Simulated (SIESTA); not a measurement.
# Energy of Ru along an even scaling of the cell

System: Ru (P6₃/mmc, 2 atoms in the cell).
Method: Kohn-Sham DFT of a periodic cell, PBEsol, PseudoDojo 0.4 standard, converted to PSML, no spin polarisation (SIESTA 5.4.2).

The 7 runs differ only in the geometry, by an even scaling of the cell at fixed fractional positions. The structure derives from an entry of the Crystallography Open Database.

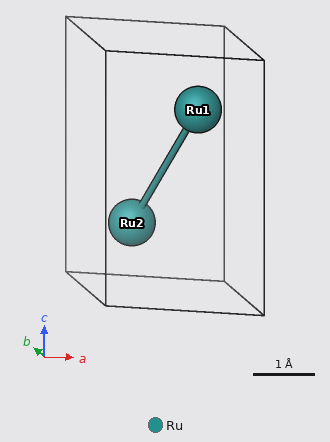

Figure 1. The structure of run 4 (ball-and-stick view of the cell of the calculation, seen slightly off an axis; atoms are numbered from 1 in the order of the input). An atom can appear more than once, as a periodic image.

**Input of run 4**
```
SystemName                      Ruthenium
SystemLabel                     Ru
NumberOfSpecies                 1
NumberOfAtoms                   2
%block ChemicalSpeciesLabel
  1  44 Ru
%endblock ChemicalSpeciesLabel

LatticeConstant                 1.0 Ang
%block LatticeVectors
     2.7058000000     0.0000000000     0.0000000000
    -1.3529000000     2.3432915376     0.0000000000
     0.0000000000     0.0000000000     4.2819000000
%endblock LatticeVectors
AtomicCoordinatesFormat         Fractional
%block AtomicCoordinatesAndAtomicSpecies
     0.6666666667     0.3333333333     0.7500000000  1  Ru
     0.3333333333     0.6666666667     0.2500000000  1  Ru
%endblock AtomicCoordinatesAndAtomicSpecies

%block kgrid.MonkhorstPack
   11   0   0  0.0
    0  11   0  0.0
    0   0   6  0.0
%endblock kgrid.MonkhorstPack
XC.Functional                   GGA
XC.Authors                      PBEsol
PAO.BasisSize                   DZP
PAO.EnergyShift                 0.003 Ry
Mesh.Cutoff                     800 Ry
OccupationFunction              FD
ElectronicTemperature           0.05 eV
MaxSCFIterations                120
SCF.MustConverge                false
SCF.Mixer.Method                Pulay
SCF.Mixer.Weight                0.25
SCF.Mixer.History               8
SCF.DM.Tolerance                5.0e-05
SCF.H.Tolerance                 1.0e-03 eV
WriteForces                     true
Charge.Mulliken                 end
%block PAO.Basis
  Ru 5
  n=4 0 2
    3.003 0.000
  n=5 0 2
    8.548 0.000
  n=4 1 2
    3.442 0.000
  n=5 1 1
    8.548
  n=4 2 2
    5.925 0.000
%endblock PAO.Basis
```

Command:
```bash
siesta Ru.fdf > Ru.out 2>&1
```

Lattice vectors (Å) and fractional positions of run 4:
```
   2.705800    0.000000    0.000000
  -1.352900    2.343292    0.000000
   0.000000    0.000000    4.281900
Ru  0.666667  0.333333  0.750000
Ru  0.333333  0.666667  0.250000
```

Run 5 differs from it as follows:
```diff
-     2.7058000000     0.0000000000     0.0000000000
-    -1.3529000000     2.3432915376     0.0000000000
-     0.0000000000     0.0000000000     4.2819000000
+     2.7237197275     0.0000000000     0.0000000000
+    -1.3618598638     2.3588104769     0.0000000000
+     0.0000000000     0.0000000000     4.3102577801
```

**Results, with one run withheld**

```tsv
run	volume per atom (Å³)	free energy per atom, from the lowest run given (meV)	pressure (GPa)
1	12.760	44.07	21.18
2	13.032	15.78	12.48
3	13.303	1.55	4.49
4	13.575	0.00	−2.54
5	13.846	?	?
6	14.118	29.65	−14.25
7	14.389	58.08	−19.12
```

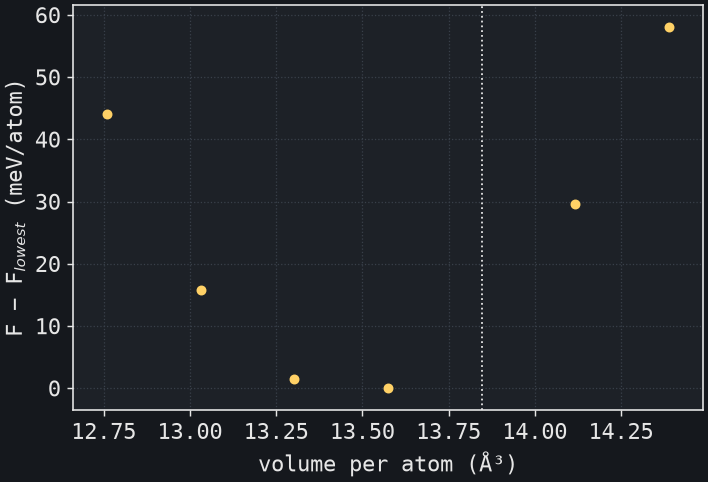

Figure 2. Free energy per atom of the runs given; the dotted line marks run 5.

Fit the runs given and predict run 5.

A cubic polynomial in V^(−2/3) (the Birch–Murnaghan form), fitted to the 6 runs given, misses them by at most 0.09 meV per atom. With x = V^(−2/3) − 0.17630 Å⁻², it reads F = −0.64799 − 669.49 x + 1.0396e+06 x² + 2.475e+06 x³ (meV per atom). At run 5 it gives 9.80 meV per atom, and the run itself gives 9.93. The slope of the fit gives a pressure −dF/dV of −8.81 GPa there, and the run prints −8.94 GPa. The two needn't agree exactly: the fit is approximate, and the printed stress carries an error of its own. The fit has its minimum at 13.472 Å³ per atom, where V d²F/dV² gives 344 GPa. Cell shape and fractional positions are held, so this is the stiffness under even scaling; the relaxed bulk modulus wasn't computed.

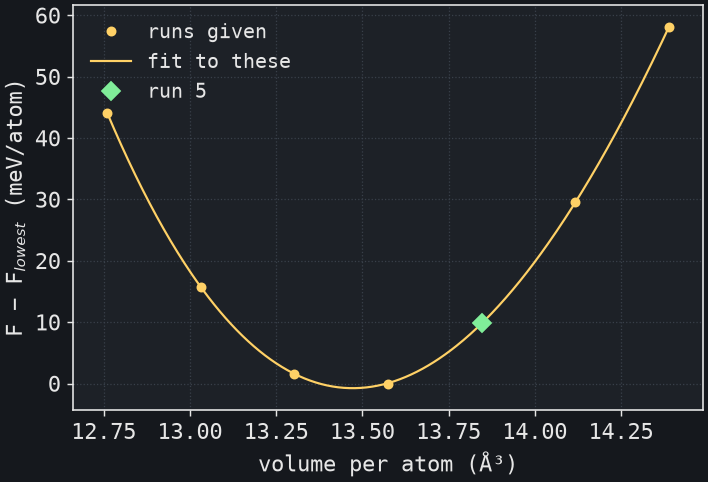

Figure 3. The fit and the withheld run.

**Some lines of the output (run 5)**
```
[...]
outcell: Cell volume (Ang**3)        :     27.6923
stepf: Fermi-Dirac step function
siesta: Etot    =     -5494.540842
siesta: FreeEng =     -5494.556038
        iscf     Eharris(eV)        E_KS(eV)     FreeEng(eV)     dDmax    Ef(eV) dHmax(eV)
siesta: E_KS(eV) =            -5497.1956
siesta: E_KS - E_eggbox =     -5497.1956
siesta: Etot    =     -5497.195622
siesta: FreeEng =     -5497.212766
siesta:         Fermi =      -5.196012
siesta: Cell volume =         27.692280 Ang**3
    Orbital volume contribution        =           2.787887 eV
```

Notes: Points of doubt noted for this run: mulliken charges mean little with such far-reaching orbitals. With a small basis of atomic orbitals these values can differ much from converged plane-wave results.

Time and hardware: 7 timed runs behind this (PBEsol single point; inputs of 2 atoms) took 68 to 86 s of wall time each (median 78 s), on one thread of Arm Neoverse V1. Launch command of the longest: `siesta < Ru.fdf > Ru.out 2>&1`. The hosts were shared with other jobs.
